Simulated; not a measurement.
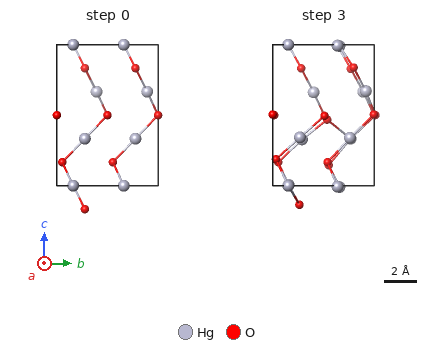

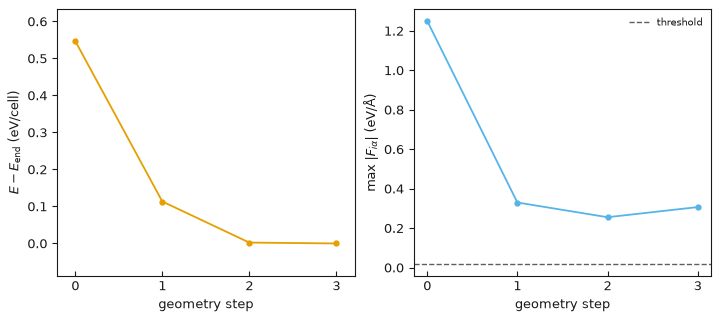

First and last geometry of a relaxation of a defect cell of composition Hg11O12 (cell charge −2), with the history of the run. The picture is a ball-and-stick view of the cell of the calculation (origin shifted), seen along the a axis.

Case: Hg vacancy, atoms relaxed.

All numbers below come from an electronic-structure code, DFT PBE+D3(BJ), scalar-relativistic, plane waves, PAW. Set-up: plane-wave cutoff 420 eV; k-point mesh 6 × 6 × 4; occupations gaussian; smearing width 0.05 eV; no spin polarisation; atoms relaxed in a fixed cell; force threshold 0.02 eV/Å; at most 50 steps.

Read the history and describe the run.

The run was cut off at its time limit before it had confirmed the relaxation, so the last structure need not be the relaxed one. The energy falls by 0.547 eV per cell of the calculation in 3 geometry steps. Largest force component: 1.3 eV/Å at the start, 0.31 eV/Å at the end. The largest moves, 0.44 Å, are those of O atoms. Largest moves by element: O 0.44 Å, Hg 0.17 Å. The cell stays as it was. Among the contacts that change: Hg–O 2.953 → 2.509 Å, Hg–O 2.044 → 2.158 Å, Hg–O 2.044 → 2.093 Å, Hg–O 2.044 → 2.013 Å. Among the angles between lasting bonds that change: O–Hg–O 178.3° → 172.9°, O–Hg–O 178.3° → 173.6°, Hg–O–Hg 107.3° → 111.6°. Cost: 5.7 min on 4 threads of Intel(R) Xeon(R) Platinum 8488C (Sapphire Rapids), on a shared host, peak memory 3.2 GiB.

```csv
step,"E − E(0), meV/atom","largest force component, eV/Å"
0,0.00,1.2507
1,-18.85,0.3301
2,-23.67,0.2556
3,-23.78,0.3069
```

Limits of the set-up: the periodic images lie only 7.3 Å apart, so the values are limited by the cell's size; the cell is charged, on a uniform background, and energies carry no finite-size correction.
